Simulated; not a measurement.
System: Ge on Al in AlN.

The given structure:
```yaml
crystal:
  lattice:
    - [3.11380, 0.00000, 0.00000]
    - [-1.55690, 2.69660, 0.00000]
    - [0.00000, 0.00000, 4.98360]
  atoms:
    - { symbol: Al, position: [0.66667, 0.33333, 0.49900] }
    - { symbol: Al, position: [0.33333, 0.66667, 0.99900] }
    - { symbol: N, position: [0.66667, 0.33333, 0.88100] }
    - { symbol: N, position: [0.33333, 0.66667, 0.38100] }
```

Calculation: plane-wave DFT with PAW datasets, no spin-orbit coupling: charge states of a defect in a supercell, each relaxed, energies with the Fermi level at the host's valence band top, point-charge and alignment terms added, levels over that top; states with a carrier in a band of the host get no energy and no level, and a charge is named only where none of them lies lower; host gap over the whole zone. Level: PBEsol.

| setting | value |
| --- | --- |
| host atoms in supercell | 36 |
| wave cutoff | 420 eV |
| k mesh | 2×2×2 |
| k shift | (0.5, 0.5, 0.5) (mesh steps) |
| xc grid | 2 |
| gaussian smearing | 0.02 eV |
| start displacement | 0 Å |
| electrons started on | no chosen atoms |
| host gap | 4.095 eV |

Predict the formation energy of each charge state against the Fermi level.

Of the charges run, +1 is the lowest at every Fermi level in the gap, so no transition level between them lies inside it. Of the charges run, the lowest is +1 at the valence band top, +1 at mid-gap and +1 at the conduction band bottom, 4.09 eV higher. With the Fermi level at mid-gap the formation energy is 2.8 eV against the elements' standard states.

```
charge  formation energy with the Fermi level at the valence band top (eV)
    +1                                                                0.71
     0                                                                4.83
```

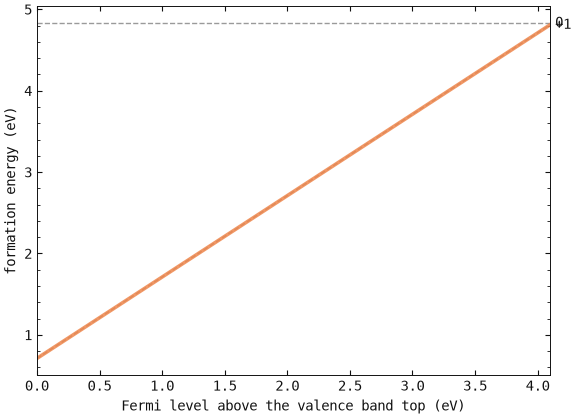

The thick line follows the lowest charge state; the axis spans the host's computed gap.

Caveats: no random start, atoms held to the supercell's symmetry; small supercell.

Wall time of the runs with 36 atoms in the input: PBEsol single point, 1.4 s; PBEsol relaxation (2 runs), 17 to 43 s each. They ran on 8 threads of Arm Neoverse V1. Launch command: `dft run input.yaml --threads 8 --pin off --max-ram 16384MiB --backend cpu --events-out ev --progress --plain --runs-dir out`. The times give a sense of scale, and aren't a controlled comparison. The machines were shared, and the program was a development build.
